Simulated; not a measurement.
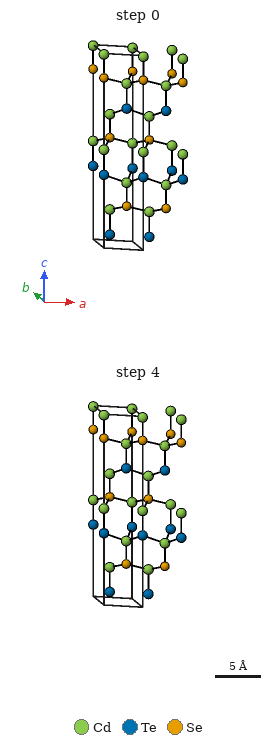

The structure of a crystal of Cd$_{2}$TeSe (built on the database structure type) before (top) and after (bottom) a relaxation, at one scale.

Style: ball-and-stick. Shown: the conventional cell (3 times the calculation's cell), repeated 2 × 1 × 1 with one cell outlined, slightly off an axis. Lengths and directions refer to the drawn axes.

Level of theory: DFT, PBEsol, plane waves, PAW. Set-up: plane-wave cutoff 420 eV; k-point mesh 6 × 6 × 6; occupations fermi dirac; smearing width 0.02 eV; no spin polarisation; cell and atoms relaxed; force threshold 0.005 eV/Å.

What changed between the two?

Answer. The energy falls by 14.4 meV per atom in 3 accepted moves (4 points after the start). Largest force component: 0.028 eV/Å at the start, 0.0013 eV/Å at the end. Pressure: −2.34 GPa at the start and −0.01 GPa at the end. The SCF was repeated once at an unchanged geometry on a basis and grid sized afresh for the cell, which shifted the energy by 0.3 meV per atom at most. The largest moves relative to the cell, 0.006 Å, are those of Cd and Se atoms. Largest moves by element: Cd 0.006 Å, Se 0.006 Å, Te 0.004 Å. The drawn cell changes as follows: a = b 4.535 → 4.447 Å (−1.9 %), c 22.201 → 21.773 Å (−1.9 %); the volume changes by −5.7 %. Among the contacts that change: Cd–Se 2.738 → 2.682 Å, Cd–Te 2.862 → 2.809 Å, Cd–Te 2.824 → 2.772 Å, Cd–Se 2.679 → 2.629 Å. The space group stays R3m (No. 160). The run took 69 s on 2 threads of Arm Neoverse N1, on a shared host, peak memory 0.47 GiB.
